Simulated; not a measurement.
## C$_{64}$O: single-point calculation (part 1 of 2)

The run: single-point calculation of C$_{64}$O (defect cell, 65 atoms in the cell). Method and program: DFT PBE, scalar-relativistic, plane waves, PAW, spin-polarised.

The structure derives from an entry of the Crystallography Open Database.

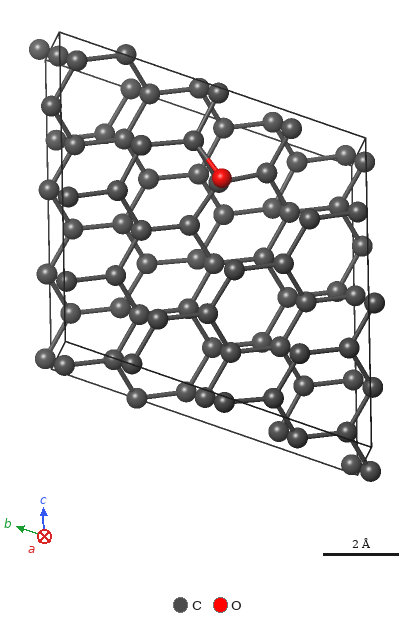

Figure 1. The structure as given in the input (ball-and-stick view of the cell of the calculation, seen at an oblique angle). An atom can appear more than once, as a periodic image. Near neighbours in the periodic cell (some may lie outside the picture): C has 3 C at 1.40 to 1.45 Å; C has 3 C at 1.45 to 1.51 Å and 1 O at 1.43 to 1.44 Å; O has 2 C at 1.43 to 1.44 Å.

### Summary

| quantity | value |
| --- | --- |
| outcome | converged |
| electrons treated | 262 |
| free energy | −16622.3451 eV |
| Fermi energy | 7.137 eV |
| gap on the k-point mesh | 0.45 eV |
| net moment of the cell | 0.00 μB |
| integrated absolute moment | 0.00 μB |
| largest force (length of the vector) | 0.043 eV/Å |
| hardware | 4 threads of AMD EPYC (Zen 5), 32 GiB of memory available, shared host |
| wall time | 13 s (CPU time 50 s) |
| peak memory | 2.9 GiB |

### Notes

Warnings of the run: no lower state was ruled out.

### The input
```yaml
crystal:
  lattice:
    - [0.0, -4.254, -6.696]
    - [-4.912, 4.254, -6.696]
    - [4.912, 4.254, -6.696]
  atoms:
    - { symbol: C, position: [0.6340036156, 0.8116193963, 0.0622714857] }
    - { symbol: C, position: [0.3833117688, 0.8121112482, 0.3118499968] }
    - { symbol: C, position: [0.1330542364, 0.8129763349, 0.5636495015] }
    - { symbol: C, position: [0.8865081358, 0.8152692347, 0.8141208124] }
    - { symbol: C, position: [0.4528464343, 0.5222962754, 0.0229376077] }
    - { symbol: C, position: [0.1996826255, 0.5209229818, 0.2717156759] }
    - { symbol: C, position: [0.9382769453, 0.5157073197, 0.5156411514] }
    - { symbol: C, position: [0.6939599439, 0.5178638784, 0.7683783936] }
    - { symbol: C, position: [0.1330001763, 0.3130241154, 0.063661076] }
    - { symbol: C, position: [0.8815718835, 0.3113940933, 0.3121500175] }
    - { symbol: C, position: [0.6343927641, 0.3119805897, 0.5626296229] }
    - { symbol: C, position: [0.3905867384, 0.3083513939, 0.8164320819] }
    - { symbol: C, position: [0.9510943748, 0.0216410192, 0.0219951766] }
    - { symbol: C, position: [0.7033992678, 0.022659351, 0.2731805496] }
    - { symbol: C, position: [0.45264179, 0.0224218408, 0.5229373891] }
    - { symbol: C, position: [0.1996611199, 0.0211606676, 0.7714703912] }
    - { symbol: C, position: [0.203658231, 0.7728399872, 0.0233852536] }
    - { symbol: C, position: [0.951090067, 0.7714804401, 0.272187508] }
    - { symbol: C, position: [0.6995121404, 0.7708244185, 0.5212426525] }
    - { symbol: C, position: [0.4528099969, 0.7724069562, 0.7728517695] }
    - { symbol: C, position: [0.8864940828, 0.5634272942, 0.0659224518] }
    - { symbol: C, position: [0.6350124008, 0.5629367421, 0.3123522196] }
    - { symbol: C, position: [0.3905586149, 0.5657719615, 0.5590094447] }
    - { symbol: C, position: [0.1185736761, 0.5596076193, 0.8102403745] }
    - { symbol: C, position: [0.6995245683, 0.2707374242, 0.0213684253] }
    - { symbol: C, position: [0.4526587789, 0.2724249951, 0.272935175] }
    - { symbol: C, position: [0.194884624, 0.2686586892, 0.5191505828] }
    - { symbol: C, position: [0.9383087464, 0.265100758, 0.7662184195] }
    - { symbol: C, position: [0.3833165675, 0.0611903599, 0.0627679006] }
    - { symbol: C, position: [0.1312544329, 0.0612086822, 0.3118654665] }
    - { symbol: C, position: [0.8815659885, 0.0614859788, 0.5620295849] }
    - { symbol: C, position: [0.6350068305, 0.0616931289, 0.813579918] }
    - { symbol: C, position: [0.2988626538, 0.9778780179, 0.2285414537] }
    - { symbol: C, position: [0.0484874406, 0.9786193501, 0.4785046166] }
    - { symbol: C, position: [0.8008560152, 0.9797761929, 0.7294305301] }
    - { symbol: C, position: [0.5503110875, 0.9783489258, 0.9792214296] }
    - { symbol: C, position: [0.1185232111, 0.6886251256, 0.1892081655] }
    - { symbol: C, position: [0.8627982209, 0.6856406251, 0.4363261881] }
    - { symbol: C, position: [0.6155737372, 0.6871069939, 0.68756461] }
    - { symbol: C, position: [0.3699622253, 0.6893098147, 0.9398561051] }
    - { symbol: C, position: [0.8008461585, 0.4787650116, 0.2304211079] }
    - { symbol: C, position: [0.5541487043, 0.4804789467, 0.4791393686] }
    - { symbol: C, position: [0.296735776, 0.4712051683, 0.7218598869] }
    - { symbol: C, position: [0.0506825269, 0.4785250077, 0.9860870812] }
    - { symbol: C, position: [0.6197241903, 0.1892760727, 0.1896388463] }
    - { symbol: C, position: [0.367308965, 0.1883361916, 0.4388341488] }
    - { symbol: C, position: [0.1094790479, 0.1841566851, 0.6850020131] }
    - { symbol: C, position: [0.8628194225, 0.1857787613, 0.9361785126] }
    - { symbol: C, position: [0.8695986315, 0.9391692685, 0.1897019101] }
    - { symbol: C, position: [0.6197275842, 0.9391376519, 0.4397717447] }
    - { symbol: C, position: [0.3692423776, 0.9390826693, 0.6895264275] }
    - { symbol: C, position: [0.1185020401, 0.9386656985, 0.9391508081] }
    - { symbol: C, position: [0.5502776011, 0.7285610222, 0.2290192775] }
    - { symbol: C, position: [0.3021328562, 0.7286759193, 0.4790856216] }
    - { symbol: C, position: [0.0507150702, 0.7354357407, 0.7291867429] }
    - { symbol: C, position: [0.8020949907, 0.7301232559, 0.9807741239] }
    - { symbol: C, position: [0.3692756201, 0.4389557917, 0.189613881] }
    - { symbol: C, position: [0.1094948015, 0.4344749424, 0.4346760791] }
    - { symbol: C, position: [0.852025896, 0.4308701934, 0.6813178759] }
    - { symbol: C, position: [0.6155711031, 0.437045528, 0.9376644816] }
    - { symbol: C, position: [0.048454003, 0.2278679525, 0.2292914638] }
    - { symbol: C, position: [0.7970096433, 0.2278409475, 0.4784918114] }
    - { symbol: C, position: [0.5541344709, 0.2284818466, 0.731105865] }
    - { symbol: C, position: [0.3021239196, 0.2284735468, 0.9793214236] }
    - { symbol: O, position: [0.1176352043, 0.4692713536, 0.7200196294] }
magnetization:
  spin_polarized: true
basis:
  ecutwfc: 420
  fft_grid_basis: typed
kpoints:
  mp_grid: { grid: [2, 2, 2] }
hamiltonian:
  xc: pbe
  pseudopotentials: { kind: paw }
scf:
  occupations: { method: gaussian, width: 0.05 }
  n_extra_bands: 23
output:
  forces: true
  stress: false
  eigenvalues: true
  bader: false
  write_density: false
  volumetric_format: npy
  populations: true
  band_densities: [{ e_range: [-0.83, -0.22] }, { e_range: [0.22, 0.83] }]
  dos:
    e_range: [-30, 8]
    de: 0.02
    method: { smearing: { sigma: 0.03, scheme: gaussian } }
    projected: { site_lists: { C: [C], O: [O] } }
checkpoint:
  read: start.run
  write: ck
  compress: false
  write_wavefunctions: false
  write_every: 100000
```

Launched with:
```bash
dft run input.yaml --threads 4 --pin off --max-ram 10240MiB --backend cpu --events-out ev --progress --plain --runs-dir out
```

### The program's output
```
Warning: checkpoint.read: spin seed differs: saved 7a17eda673f7…, current c398c5e45ed8…; the loaded state replaces the seed-built initial guess (but the starting_ns of a DFT+U solve that opens without the state's occupation matrices), so the run may converge into the producing seed's basin, or, where the symmetry group that follows from this deck's starting moments and starting_ns does not hold the saved magnetisation, lose that magnetisation at its first build. Where atoms have moved since the state was saved, this difference can also decide whether moments are moved with them. A self-consistent run of this deck without the state starts from its starting moments and, under a DFT+U term, its starting_ns
scf.n_extra_bands = 23 over 131 filled bands (N_el = 262.0): the run solves 154 bands
Engine: dft, x86_64-unknown-linux-gnu
Pseudopotentials: kind: paw
Pseudopotential: C, paw, valence charge 4, recommended cutoff 420 eV (normal), C.paw
Pseudopotential: O, paw, valence charge 6, recommended cutoff 420 eV (normal), O.paw
Functional definition: PBE
  parameter kappa = 0.804
  parameter beta = 0.06672455060314922
  exchange = pbe_x(kappa = kappa, mu = beta*pi^2/3)
  correlation = pbe_c(beta = beta)
Crystal: 65 atoms, lattice volume = 559.669 Å³
Basis set: ecut = 420 eV, 10989 PW (Γ), exchange–correlation on 108×128×128 points (8 copies of the dense FFT grid, shifted against one another)
Bands: 154, of which v1, the nominal top of the filled ones, is band 131 counted from 1 (130 counted from 0)
Symmetry: 1 space group operations
Space group: P1 (ITA 1), of the structure as read, at distance tolerance 8.2e-5 Å
k-points: 8
Non-local potential: C, projectors of the file, l = 0: 2, l = 1: 2, l = 2: 1
Non-local potential: O, projectors of the file, l = 0: 2, l = 1: 2, l = 2: 1
PAW form: soft (Blöchl's): semilocal exchange-correlation on the pseudo side does not see the compensation charge
PAW one-centre angular grid: C, 110 points (default); XC on 64 Gauss nodes
PAW one-centre angular grid: O, 110 points (default); XC on 64 Gauss nodes
Initial density: read from a saved state, or passed on in memory by an earlier SCF of this step, an earlier step, the calling program or the single point that the run made first
Stability of the state it starts from, as read at its close in the collinear treatment: not read negative (Ritz values of 1 − χ₀K, real part plus size of imaginary part, from 0.86 to 0.88, by its mixing steps under no symmetry); its run was given moments
Initial wavefunctions: pseudopotential atomic-orbital guess
Functional: x = pbe(κ = 0.804, μ = 0.2195149727645171), c = pbe(β = 0.06672455060314922)
iter 1 solved again at ethr=9.78e-8 eV; its pass at ethr=3.10e-3 eV (dr2=2.56e-4 eV) is discarded
SCF iter   1: F=—  HF=-16622.345706 eV  |F-HF|=—  |Δ(HF+E_count)|=         —  Δρ=6.70e-7 (↑6.70e-7 ↓6.66e-7)  dr2=5.23e-9  dr2_m=8.06e-11  M=0.000 μB ∫|m|=0.000 μB  β_m=0.30  ethr=9.78e-8  ⟨swp⟩=10.4  Hψ=22328  notcnv=0  defer=8
eigensolver tolerance schedule: the retry pair's looser diagonalisation over-reported the residual by 49005.80 of it (diagonalisation noise at an unbounded share of the residual, at the tolerance the schedule requests for it); recorded, not acted on — ethr = c·dr2/N_el stays at c = 1.0e-1
preconditioner: auto → Resta (q_TF=auto, 2.404 Å⁻¹)  ε∞=5.2  [insulator: Δε(μ)=0.453 eV  Ē_g=12.436 eV  σ=0.050 eV  W_gap=1.00  n_scr=132 (ndim 8)  ℏωp=25.4 eV  f_vac=0.014  D(μ)=0.00/eV (n_scr^D=0)  ε∞_Penn≈5.2]
spin=Collinear: Resta preconditioning applied to the charge; magnetization (m = ρ↑ − ρ↓) channel mixes plain (no charge-response kernel on spin).
SCF iter   2: F=—  HF=-16622.345078 eV  |F-HF|=—  |Δ(HF+E_count)|=   6.29e-4  Δρ=2.57e-7 (↑2.05e-7 ↓2.57e-7)  dr2=7.36e-10  dr2_m=5.41e-11  M=0.000 μB ∫|m|=0.000 μB  β_m=0.28  ethr=2.00e-12  ⟨swp⟩=25.6  Hψ=11622  notcnv=0
SCF iter   3: F=-16622.345078 eV  HF=-16622.345078 eV  |F-HF|=6.91e-11  |Δ(HF+E_count)|=  2.91e-11  Δρ=1.91e-7 (↑1.62e-7 ↓1.91e-7)  dr2=3.79e-10  dr2_m=4.06e-11  M=0.000 μB ∫|m|=0.000 μB  ethr=1.00e-12  ⟨swp⟩=1.0  Hψ=5184  notcnv=0
SCF 1 converged in 3 iterations: F = -16622.345078 eV  dr2 = 3.79e-10
  greatest PAW one-centre occupation: 0.882 electrons in one spin orbital (limit 2), on the O atom at site 64 (counted from 0), in its partial waves of l = 0
SCF converged after 3 iterations
Magnetization: 0.0000 μB (131.0000 up, 131.0000 down)
Absolute magnetization: 0.0000 μB (∫|ρ↑−ρ↓|, with the PAW one-centre terms)
Spin contamination: 0.0000 ħ² per cell (⟨S²⟩ above its minimum at these occupations)
Per-site moments (μB) at R_I (Å): [(-2.8265540864910224e-7, 0.5811500746968667), (-2.491189618136945e-7, 0.5835323733230908), (-2.959872028577544e-7, 0.5763386233190009), (-3.3366560312404007e-7, 0.5773708038438741), (-4.6404627406321456e-7, 0.5851568066388627), (-4.6073486201432013e-7, 0.585116581972431), (-5.508097138990803e-7, 0.5845951187349433), (-4.872386149327279e-7, 0.5844669121915073), (-3.022068480140739e-7, 0.5762468778892436), (-3.312682081401847e-7, 0.583232855979307), (-3.822466361996441e-7, 0.580855568253314), (-3.4089992543021654e-7, 0.5768252752577018), (-2.1524521116650724e-7, 0.5847555412908407), (-4.2258453422858984e-7, 0.5846388901111217), (-4.170780530663135e-7, 0.5847753379508857), (-2.1005980571874695e-7, 0.5850476212319948), (-3.225653598168165e-7, 0.5849813319082563), (-4.924300003285369e-7, 0.5848267262339812), (-6.10097790135691e-7, 0.5848277529276086), (-4.955039778422593e-7, 0.5851392128942755), (-3.331355908379769e-7, 0.5772845917830132), (-2.22215848137921e-7, 0.5823790892767662), (-3.3954855056773387e-7, 0.5768669538776746), (-8.18419553293499e-8, 0.592161509019823), (-3.56574257077996e-7, 0.5847161266646628), (-4.263978672931933e-7, 0.5845921426620334), (-3.6012539251786625e-7, 0.5853569485647974), (-6.103958072808572e-7, 0.5846826849945612), (-2.543689073563482e-7, 0.5835578199293092), (-4.2952964507430246e-7, 0.5837059754308009), (-3.2762061121693325e-7, 0.5832855127562067), (-2.268317593666937e-7, 0.5824040919953848), (4.171527852132548e-7, 0.5835323733230908), (3.498872707529958e-7, 0.5837059754308009), (2.694518842259202e-7, 0.5824549101977429), (2.487656221997908e-7, 0.5834625890924938), (4.2458461422853125e-7, 0.5848267262339812), (6.302440873291937e-7, 0.5845951187349433), (6.240985541921989e-7, 0.5848886104943679), (4.219989380438912e-7, 0.5849813319082563), (2.691449801556774e-7, 0.5824922136884537), (2.4316105369365796e-7, 0.5770088540789029), (2.6230868462098634e-7, 0.5914372940019545), (4.82464044403673e-7, 0.5762468778892436), (3.7633339547225773e-7, 0.5847161266646628), (3.7645484080778276e-7, 0.5853569485647974), (3.51649256704229e-7, 0.5852311829422743), (3.7649975678614423e-7, 0.5846826849945612), (3.4419576932748605e-7, 0.5846388901111217), (5.214488794058434e-7, 0.5848277529276086), (3.50491865174463e-7, 0.5847753379508857), (2.2924983413321544e-7, 0.5847555412908407), (2.4596913344090516e-7, 0.5834432611191225), (2.768657933067385e-7, 0.5768669538776746), (4.823747562801568e-7, 0.5763386233190009), (4.449973531880757e-7, 0.5811500746968667), (4.015836126055311e-7, 0.5845921426620334), (5.034566968047195e-7, 0.5851286578639124), (3.098481619671893e-7, 0.5844669121915073), (4.845030361464618e-7, 0.5848537873660662), (3.555007666615543e-7, 0.5837750372670785), (3.664244312515392e-7, 0.580855568253314), (2.422298825494385e-7, 0.5769947684394251), (2.7975025579817865e-7, 0.5768252752577018), (-9.137096424333018e-7, 0.5914372940019545)]
Free energy (F): -16622.345078 eV
Harris-Foulkes:  -16622.345078 eV  (|F-HF|=6.91e-11)
Internal energy: -16622.345078 eV  (E = F + TS)
E sigma→0 (E₀):  -16622.345078 eV
Fermi energy:    7.137453 eV
--- Per-component energies (eV) ---
  E_band       = -518.851616
  E_kinetic    = 6026.468945
  E_local      = -10202.665414  (includes V_loc(G=0)·N_el)
  E_nonlocal   = 1801.678046
  E_hartree    = 3119.722668
  E_xc         = -3154.817453
  E_vxc        = -3909.858147  (∫ρ·V_xc dr)
  E_paw        = -6518.327418  (= ΣΔE_a)
  E_vpaw       = -473.922441  (= ΣTr[D̂ρ^β])
  E_aug_tail   = 0.002887  (compensation charges beyond the density's cutoff)
  E_ewald      = -7694.407339
  E_smearing   = -0.000000  (= −TS)
  E_closure    = 0.000000  (closes the sum)
  Σ components = -16622.345078   (vs F -16622.345078, Δ=0.00e0)
```
